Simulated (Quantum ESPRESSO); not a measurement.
**Gd: band-structure run (part 2 of 2)**

Gd (1 atom in the cell); Kohn-Sham DFT of a periodic cell, LDA, SSSP 1.3 efficiency PBE, spin-polarised (Quantum ESPRESSO 7.5); cutoff 748.31 eV, 9×9×9 k-mesh, fermi-dirac of 0.05 eV, collinear spins. The structure derives from an entry of the Crystallography Open Database.

Geometry of the input (Å; fractional positions):
```
-2.0250  2.0250  2.0250
2.0250  -2.0250  2.0250
2.0250  2.0250  -2.0250
Gd 0.0000  0.0000  0.0000
```

## The program's output, continued
```
   -33.1946 -10.5972 -10.3902 -10.2957   7.4802   7.4997   7.5072   7.5577
     7.5632   7.5869   7.6111   8.1834  12.4575  12.6675  14.6218  14.9686
    15.5129  22.8559

          k = 0.2887 0.2887 0.0000 (  1563 PWs)   bands (ev):

   -33.1718 -10.8305 -10.4667 -10.2970   7.4822   7.5170   7.5186   7.5438
     7.5583   7.5872   7.6113   9.1496  11.9585  12.4289  15.2463  15.7488
    16.1803  21.6014

          k = 0.3849 0.3849 0.0000 (  1552 PWs)   bands (ev):

   -33.1569 -10.9769 -10.5158 -10.2979   7.4789   7.4966   7.5061   7.5701
     7.5879   7.5926   7.6121   9.5135  11.6656  12.9884  15.3337  16.0209
    17.7399  20.4697

          k = 0.1925 0.0962 0.0962 (  1530 PWs)   bands (ev):

   -33.2006 -10.5300 -10.3531 -10.3154   7.4799   7.4935   7.4953   7.5597
     7.5807   7.5882   7.6064   7.9179  12.6755  12.7194  14.3303  14.7791
    15.6021  23.3034

          k = 0.2887 0.1925 0.0962 (  1551 PWs)   bands (ev):

   -33.1793 -10.7352 -10.4362 -10.3248   7.4887   7.5152   7.5229   7.5288
     7.5624   7.5832   7.6028   8.9412  12.1489  12.2948  14.8500  15.6878
    15.8499  22.2224

          k = 0.3849 0.2887 0.0962 (  1541 PWs)   bands (ev):

   -33.1604 -10.9047 -10.5170 -10.3280   7.4878   7.4983   7.5151   7.5590
     7.5754   7.5868   7.6027   9.6771  11.7896  12.3969  15.1835  16.0112
    17.3336  20.6718

          k = 0.4811 0.3849 0.0962 (  1550 PWs)   bands (ev):

   -33.1529 -10.9696 -10.5492 -10.3291   7.4854   7.4905   7.5069   7.5745
     7.5881   7.5935   7.6010   9.8048  11.6645  12.8353  15.1908  16.1901
    18.3253  19.7849

          k = 0.3849 0.1925 0.1925 (  1550 PWs)   bands (ev):

   -33.1618 -10.8456 -10.5315 -10.3589   7.4966   7.5027   7.5153   7.5572
     7.5652   7.5802   7.5947   9.9198  11.7043  12.1288  14.9822  15.9977
    17.2860  20.7753

          k = 0.4811 0.2887 0.1925 (  1544 PWs)   bands (ev):

   -33.1504 -10.8898 -10.6305 -10.3707   7.4853   7.5038   7.5129   7.5695
     7.5758   7.5854   7.5925  10.4385  11.6362  12.1873  15.2719  16.0368
    18.8755  19.1325

          k = 0.5774 0.2887 0.2887 (  1538 PWs)   bands (ev):

   -33.1464 -10.7819 -10.7819 -10.3839   7.4818   7.5135   7.5135   7.5687
     7.5749   7.5749   7.5975  10.9354  11.7426  11.7426  15.7836  15.7836
    18.1024  20.5588

          k = 0.1925 0.1925 0.1925 (  1544 PWs)   bands (ev):

   -33.1847 -10.7024 -10.3619 -10.3619   7.4984   7.5103   7.5103   7.5224
     7.5849   7.5849   7.5930   8.7636  12.1486  12.1486  15.3957  15.3957
    15.6790  23.8018

          k = 0.2887 0.2887 0.1925 (  1544 PWs)   bands (ev):

   -33.1666 -10.8396 -10.4701 -10.3719   7.4974   7.5053   7.5272   7.5364
     7.5717   7.5879   7.5932   9.8079  11.7391  11.8735  15.5113  15.8355
    17.3109  21.2196

          k = 0.3849 0.3849 0.1925 (  1556 PWs)   bands (ev):

   -33.1547 -10.9071 -10.5608 -10.3786   7.4895   7.5020   7.5178   7.5650
     7.5834   7.5870   7.5938  10.2297  11.5335  12.4018  15.6271  16.0855
    18.6729  19.2185

          k =-0.0000-0.0000 0.1925 (  1521 PWs)   bands (ev):

   -33.2069 -10.4086 -10.3496 -10.3496   7.4726   7.4881   7.4881   7.5643
     7.5911   7.5911   7.6006   7.6243  13.1275  13.1275  13.5695  14.3383
    15.8139  23.7130

          k = 0.3849 0.2887 0.2887 (  1550 PWs)   bands (ev):

   -33.1554 -10.8540 -10.5630 -10.4313   7.4892   7.5230   7.5265   7.5535
     7.5649   7.5880   7.5882  10.7338  11.5549  11.7580  15.7817  16.0504
    18.7693  19.1383

          k = 0.4811 0.3849 0.2887 (  1553 PWs)   bands (ev):

   -33.1509 -10.8172 -10.6521 -10.4456   7.4913   7.5226   7.5239   7.5679
     7.5714   7.5746   7.5880  10.9180  11.5484  12.0780  15.8903  16.1258
    17.7985  19.9134

          k = 0.0000-0.0962 0.2887 (  1536 PWs)   bands (ev):

   -33.1876 -10.5951 -10.4195 -10.3631   7.4823   7.5105   7.5145   7.5535
     7.5547   7.5814   7.5944   8.4972  12.7268  12.7679  14.0012  14.5068
    16.0577  22.7527

          k =-0.0000-0.1925 0.3849 (  1539 PWs)   bands (ev):

   -33.1655 -10.8149 -10.4974 -10.3606   7.4877   7.5135   7.5183   7.5492
     7.5571   7.5792   7.5947   9.4641  12.1987  12.3099  14.4754  16.0625
    16.1117  21.3403

          k = 0.0962-0.0962 0.3849 (  1540 PWs)   bands (ev):

   -33.1675 -10.7388 -10.5037 -10.4025   7.4943   7.5160   7.5196   7.5452
     7.5507   7.5749   7.5853   9.4397  12.0867  12.7429  13.9849  15.5270
    16.1814  21.6866

          k = 0.0000-0.2887 0.4811 (  1547 PWs)   bands (ev):

   -33.1510 -10.9538 -10.5475 -10.3584   7.4845   7.4918   7.5074   7.5745
     7.5787   7.5904   7.5930   9.8448  12.0356  12.4304  14.6058  16.4780
    17.6452  20.3718

          k = 0.0962-0.1925 0.4811 (  1541 PWs)   bands (ev):

   -33.1497 -10.8728 -10.5931 -10.4073   7.4903   7.4984   7.5113   7.5599
     7.5725   7.5808   7.5853  10.2177  11.6926  12.4786  14.4414  15.9867
    17.4024  20.6760

          k =-0.7698-0.2887-0.2887 (  1541 PWs)   bands (ev):

   -33.1427 -10.9254 -10.6295 -10.4068   7.4809   7.4955   7.5083   7.5683
     7.5755   7.5821   7.5978  10.3682  11.9765  12.1388  14.4357  16.5773
    18.5533  19.5499

          k =-0.6736-0.1925-0.2887 (  1539 PWs)   bands (ev):

   -33.1394 -10.8569 -10.7274 -10.4189   7.4760   7.5083   7.5092   7.5514
     7.5744   7.5814   7.6018  11.0217  11.3425  11.9956  15.1554  15.8685
    19.0132  19.3829

          k = 0.3849 0.3849 0.3849 (  1550 PWs)   bands (ev):

   -33.1512 -10.7595 -10.5835 -10.5835   7.4980   7.5430   7.5430   7.5457
     7.5563   7.5781   7.5781  11.5406  11.5406  11.6295  16.1515  16.1515
    17.2749  20.3491

          k = 0.0000 0.0000 0.3849 (  1545 PWs)   bands (ev):

   -33.1697 -10.6259 -10.4926 -10.4926   7.4949   7.5306   7.5323   7.5323
     7.5323   7.5760   7.5760   9.2878  12.4926  13.3340  13.3340  14.5946
    16.1730  22.1134

          k =-0.0000-0.0962 0.4811 (  1536 PWs)   bands (ev):

   -33.1493 -10.7774 -10.5742 -10.5154   7.4973   7.5068   7.5150   7.5487
     7.5513   7.5792   7.5801  10.1473  11.6457  13.2654  13.8579  15.8378
    16.0018  21.8695

          k = 0.0000-0.1925 0.5774 (  1529 PWs)   bands (ev):

   -33.1360 -10.8948 -10.6264 -10.5077   7.4768   7.4999   7.5112   7.5547
     7.5664   7.5902   7.5950  10.4963  11.4396  13.0832  13.8100  17.0135
    17.4175  20.3536

          k = 0.0962-0.0962 0.5774 (  1545 PWs)   bands (ev):

   -33.1333 -10.8349 -10.6789 -10.5428   7.4739   7.5070   7.5184   7.5394
     7.5649   7.5890   7.5965  10.7018  11.0739  13.1434  14.5751  15.8821
    17.3930  20.9060

          k =-0.7698-0.1925-0.1925 (  1554 PWs)   bands (ev):

   -33.1270 -10.8566 -10.7328 -10.5408   7.4649   7.5104   7.5128   7.5356
     7.5760   7.5899   7.6083  10.7581  11.0426  12.8320  14.9118  16.5714
    18.9615  19.2540

          k =-0.0000-0.0000 0.5774 (  1549 PWs)   bands (ev):

   -33.1309 -10.7597 -10.6596 -10.6596   7.4723   7.5074   7.5367   7.5367
     7.5455   7.5937   7.5937  10.5372  10.9862  14.3440  14.3440  15.7703
    16.0027  22.6669

          k = 0.0000-0.0962 0.6736 (  1556 PWs)   bands (ev):

   -33.1189 -10.8267 -10.7143 -10.6713   7.4555   7.5097   7.5217   7.5318
     7.5782   7.6052   7.6053  10.5042  10.6100  14.5765  14.6464  17.1351
    17.1862  20.1842

          k =-0.7698-0.0962-0.0962 (  1542 PWs)   bands (ev):

   -33.1131 -10.7951 -10.7951 -10.6822   7.4480   7.5193   7.5193   7.5210
     7.5990   7.5990   7.6160  10.3865  10.3865  14.4967  16.3881  16.3881
    19.0965  19.1691

          k = 0.0000 0.0000 0.7698 (  1537 PWs)   bands (ev):

   -33.1076 -10.7860 -10.7705 -10.7705   7.4410   7.5164   7.5226   7.5226
     7.6068   7.6154   7.6154  10.1524  10.1679  16.3007  16.3007  17.1824
    17.3784  19.2060

 ------ SPIN DOWN ----------

          k = 0.0000 0.0000 0.0000 (  1505 PWs)   bands (ev):

   -30.2989  -8.0113  -8.0113  -8.0113   7.6316  12.2051  12.2051  12.2051
    12.5073  12.5073  12.5073  12.5941  14.2571  14.2571  14.2571  16.4671
    16.4671  23.3344

          k = 0.0962 0.0962 0.0000 (  1521 PWs)   bands (ev):

   -30.2892  -8.1189  -8.0438  -8.0121   7.9959  12.1858  12.2102  12.2116
    12.4788  12.4834  12.4959  12.5543  14.0315  14.1846  14.6859  16.1566
    16.4963  23.6484

          k = 0.1925 0.1925 0.0000 (  1531 PWs)   bands (ev):

   -30.2645  -8.3803  -8.1249  -8.0142   8.9342  12.1401  12.2192  12.2345
    12.4080  12.4239  12.4776  12.5386  13.5261  13.7936  15.8301  16.0654
    16.6257  23.7560

          k = 0.2887 0.2887 0.0000 (  1563 PWs)   bands (ev):

   -30.2363  -8.6605  -8.2150  -8.0167   9.9067  12.1789  12.2200  12.2865
    12.3546  12.3966  12.4771  12.5385  13.0132  13.5290  16.3769  16.9012
    17.4741  22.4723

          k = 0.3849 0.3849 0.0000 (  1552 PWs)   bands (ev):

   -30.2178  -8.8348  -8.2727  -8.0184  10.2682  12.2151  12.2634  12.3318
    12.3928  12.4441  12.4882  12.5398  12.6415  13.9590  16.4522  17.2102
    19.1396  21.3835

          k = 0.1925 0.0962 0.0962 (  1530 PWs)   bands (ev):

   -30.2720  -8.2984  -8.0817  -8.0373   8.6582  12.1517  12.1999  12.2400
    12.4187  12.4653  12.4733  12.5253  13.7606  13.8276  15.5126  15.8541
    16.7155  24.1203

          k = 0.2887 0.1925 0.0962 (  1551 PWs)   bands (ev):

   -30.2456  -8.5457  -8.1806  -8.0494   9.6998  12.1026  12.2072  12.2789
    12.3728  12.4115  12.4648  12.5139  13.2694  13.4298  15.9657  16.9371
    17.0079  23.1506

          k = 0.3849 0.2887 0.0962 (  1541 PWs)   bands (ev):

   -30.2222  -8.7484  -8.2761  -8.0541  10.4267  12.1619  12.2399  12.3420
    12.3465  12.4152  12.4757  12.5040  12.8793  13.4474  16.3153  17.1947
    18.6535  21.7935

          k = 0.4811 0.3849 0.0962 (  1550 PWs)   bands (ev):

   -30.2129  -8.8257  -8.3140  -8.0557  10.5573  12.1841  12.2653  12.3305
    12.4317  12.4471  12.4555  12.4892  12.7243  13.8023  16.3080  17.3844
    19.7286  21.0353

          k = 0.3849 0.1925 0.1925 (  1550 PWs)   bands (ev):

   -30.2239  -8.6770  -8.2968  -8.0899  10.6692  12.0322  12.2194  12.3353
    12.3677  12.4014  12.4403  12.5045  12.9309  13.2237  16.1268  17.1850
    18.5594  21.8806

          k = 0.4811 0.2887 0.1925 (  1544 PWs)   bands (ev):

   -30.2097  -8.7297  -8.4157  -8.1041  11.1661  12.1044  12.2378  12.3362
    12.4028  12.4396  12.4513  12.5160  12.7839  13.2031  16.4254  17.2312
    20.0887  20.4177

          k = 0.5774 0.2887 0.2887 (  1538 PWs)   bands (ev):

   -30.2048  -8.5996  -8.5996  -8.1194  11.5918  12.1727  12.1727  12.3204
    12.4368  12.4368  12.4905  12.6327  12.7701  12.7701  16.9770  16.9770
    19.2320  21.8435

          k = 0.1925 0.1925 0.1925 (  1544 PWs)   bands (ev):

   -30.2523  -8.5055  -8.0936  -8.0936   9.5171  12.1412  12.1412  12.2789
    12.3813  12.4614  12.4614  12.5064  13.2795  13.2795  16.5216  16.5216
    16.9171  24.5535

          k = 0.2887 0.2887 0.1925 (  1544 PWs)   bands (ev):

   -30.2297  -8.6700  -8.2234  -8.1072  10.5598  12.1344  12.1434  12.3259
    12.3825  12.4208  12.4661  12.4960  12.8676  13.0277  16.6681  17.0080
    18.5884  22.3778

          k = 0.3849 0.3849 0.1925 (  1556 PWs)   bands (ev):

   -30.2149  -8.7514  -8.3312  -8.1161  10.9885  12.1508  12.2714  12.3601
    12.4016  12.4507  12.4766  12.4921  12.6056  13.3912  16.7842  17.2869
    19.9229  20.4856

          k =-0.0000-0.0000 0.1925 (  1521 PWs)   bands (ev):

   -30.2798  -8.1536  -8.0770  -8.0770   8.3472  12.1621  12.2200  12.2200
    12.4569  12.4813  12.4813  12.4933  14.2291  14.2291  14.7042  15.3850
    16.9339  24.5295

          k = 0.3849 0.2887 0.2887 (  1550 PWs)   bands (ev):

   -30.2157  -8.6873  -8.3372  -8.1790  11.4664  12.1352  12.2002  12.3791
    12.4076  12.4392  12.4481  12.4816  12.6995  12.8287  16.9686  17.2478
    19.8289  20.5103

          k = 0.4811 0.3849 0.2887 (  1553 PWs)   bands (ev):

   -30.2102  -8.6439  -8.4443  -8.1965  11.6702  12.1843  12.2955  12.3604
    12.4413  12.4466  12.4644  12.4823  12.6077  13.0394  17.0785  17.3371
    18.9086  21.2068

          k = 0.0000-0.0962 0.2887 (  1536 PWs)   bands (ev):

   -30.2559  -8.3786  -8.1598  -8.0945   9.2552  12.0948  12.2417  12.2465
    12.3996  12.4047  12.4667  12.4834  13.8625  13.8834  15.0966  15.7159
    17.2277  23.5842

          k =-0.0000-0.1925 0.3849 (  1539 PWs)   bands (ev):

   -30.2285  -8.6413  -8.2518  -8.0926  10.2193  12.0637  12.2621  12.2926
    12.3437  12.3787  12.4776  12.4780  13.3573  13.4256  15.5939  17.2935
    17.3490  22.2803

          k = 0.0962-0.0962 0.3849 (  1540 PWs)   bands (ev):

   -30.2311  -8.5501  -8.2609  -8.1412  10.2055  11.9831  12.2585  12.2929
    12.3501  12.3700  12.4481  12.4811  13.3134  13.8698  15.1171  16.7741
    17.3741  22.5723

          k = 0.0000-0.2887 0.4811 (  1547 PWs)   bands (ev):

   -30.2106  -8.8061  -8.3106  -8.0905  10.5798  12.1674  12.2426  12.3163
    12.3521  12.4350  12.4617  12.5032  13.1401  13.4554  15.7107  17.6428
    19.0341  21.6164

          k = 0.0962-0.1925 0.4811 (  1541 PWs)   bands (ev):

   -30.2091  -8.7086  -8.3678  -8.1471  10.9435  11.9568  12.2351  12.3157
    12.3397  12.3948  12.4578  12.5090  12.9504  13.5941  15.5783  17.1695
    18.6964  21.8205

          k =-0.7698-0.2887-0.2887 (  1541 PWs)   bands (ev):

   -30.2005  -8.7706  -8.4111  -8.1466  11.0686  12.1295  12.1578  12.3003
    12.3605  12.4341  12.4717  12.5315  13.0420  13.2984  15.5668  17.7665
    19.8990  20.7794

          k =-0.6736-0.1925-0.2887 (  1539 PWs)   bands (ev):

   -30.1964  -8.6877  -8.5307  -8.1596  11.6225  11.8597  12.1226  12.2970
    12.3838  12.4131  12.4874  12.6077  12.6814  13.1870  16.3243  17.0484
    20.2373  20.6239

          k = 0.3849 0.3849 0.3849 (  1550 PWs)   bands (ev):

   -30.2104  -8.5748  -8.3635  -8.3635  12.1822  12.2343  12.2343  12.3838
    12.4078  12.4549  12.4549  12.5922  12.5922  12.6536  17.3667  17.3667
    18.3440  21.6183

          k = 0.0000 0.0000 0.3849 (  1545 PWs)   bands (ev):

   -30.2339  -8.4180  -8.2467  -8.2467  10.0648  11.9740  12.2760  12.2760
    12.3538  12.3585  12.4524  12.4524  13.6891  14.4823  14.4823  15.8256
    17.3648  22.8946

          k =-0.0000-0.0962 0.4811 (  1536 PWs)   bands (ev):

   -30.2088  -8.5952  -8.3432  -8.2760  10.9164  11.7885  12.2736  12.3001
    12.3153  12.3417  12.4621  12.4726  13.0426  14.4156  15.0006  17.1151
    17.1475  22.8492

          k = 0.0000-0.1925 0.5774 (  1529 PWs)   bands (ev):

   -30.1923  -8.7324  -8.4049  -8.2676  11.1767  11.8936  12.1900  12.2805
    12.3311  12.4005  12.4767  12.5353  12.7758  14.2278  14.9550  18.1280
    18.7813  21.5931

          k = 0.0962-0.0962 0.5774 (  1545 PWs)   bands (ev):

   -30.1891  -8.6605  -8.4692  -8.3073  11.4361  11.5353  12.2067  12.2813
    12.3349  12.3636  12.4839  12.5105  12.7342  14.3046  15.7312  17.0418
    18.6600  22.0720

          k =-0.7698-0.1925-0.1925 (  1554 PWs)   bands (ev):

   -30.1813  -8.6844  -8.5341  -8.3044  11.3853  11.6644  12.1527  12.2726
    12.3464  12.3823  12.5024  12.5804  12.6000  14.0271  16.0690  17.7660
    20.2142  20.4539

          k =-0.0000-0.0000 0.5774 (  1549 PWs)   bands (ev):

   -30.1863  -8.5726  -8.4446  -8.4446  11.3190  11.4096  12.2724  12.2759
    12.3188  12.3188  12.4838  12.4838  12.7656  15.4966  15.4966  16.8569
    17.2951  23.8993

          k = 0.0000-0.0962 0.6736 (  1556 PWs)   bands (ev):

   -30.1715  -8.6471  -8.5093  -8.4601  11.1428  11.2979  12.2588  12.2620
    12.3245  12.3491  12.5040  12.5245  12.6063  15.7148  15.8092  18.2027
    18.5265  21.3915

          k =-0.7698-0.0962-0.0962 (  1542 PWs)   bands (ev):

   -30.1645  -8.6069  -8.6069  -8.4715  11.0698  11.0698  12.2504  12.2775
    12.3378  12.3378  12.5244  12.5431  12.5431  15.6424  17.5758  17.5758
    20.2725  20.3605

          k = 0.0000 0.0000 0.7698 (  1537 PWs)   bands (ev):

   -30.1578  -8.5956  -8.5759  -8.5759  10.8418  10.8902  12.2472  12.3179
    12.3234  12.3234  12.5230  12.5230  12.5471  17.4842  17.4842  18.3901
    18.5235  20.3793

     the Fermi energy is    11.9232 ev

!    total energy              =    -668.97655242 Ry
     total all-electron energy =      -668.976552 Ry
     estimated scf accuracy    <          7.3E-12 Ry
     smearing contrib. (-TS)   =      -0.00126445 Ry
     internal energy E=F+TS    =    -668.97528798 Ry

     The total energy is F=E-TS. E is the sum of the following terms:
     one-electron contribution =    -104.98568387 Ry
     hartree contribution      =      64.22954693 Ry
     xc contribution           =     -23.30333347 Ry
     ewald contribution        =    -154.06395253 Ry
     one-center paw contrib.   =    -450.85186504 Ry

     total magnetization       =     7.51 Bohr mag/cell
     absolute magnetization    =     7.51 Bohr mag/cell

     convergence has been achieved in  23 iterations

     Forces acting on atoms (cartesian axes, Ry/au):

     atom    1 type  1   force =     0.00000000    0.00000000    0.00000000

     Total force =     0.000000     Total SCF correction =     0.000000

     Computing stress (Cartesian axis) and pressure

          total   stress  (Ry/bohr**3)                   (kbar)     P=      -43.36
  -0.00029474   0.00000000   0.00000000          -43.36        0.00        0.00
   0.00000000  -0.00029474   0.00000000            0.00      -43.36        0.00
   0.00000000   0.00000000  -0.00029474            0.00        0.00      -43.36

=------------------------------------------------------------------------------=
   JOB DONE.
=------------------------------------------------------------------------------=
```

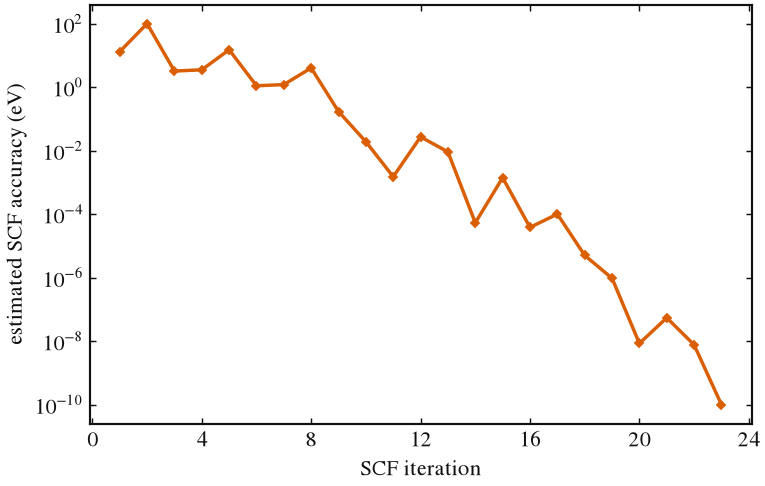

Figure 1. Convergence of the self-consistent field: estimated SCF accuracy against the iteration. The field takes 23 iterations in all.

## Results in brief

- outcome: converged
- space group (tolerance 0.01 Å): Im-3m (229)
- electrons treated: 18
- free energy: −9101.8897 eV
- Fermi energy: 11.923 eV
- gap on the k-point mesh: none (metallic)
- net moment of the cell: 7.51 μB
- integrated absolute moment: 7.51 μB
- pressure: −4.34 GPa
- largest force (length of the vector): under 0.001 eV/Å
- wall time: 2 min
- peak memory: 0.39 GiB

Also noted for this run: potentials made for another functional. Points of doubt noted for this run: potentials made for another functional.

Hardware used: one thread of Arm Neoverse V1. The host was shared with other jobs.
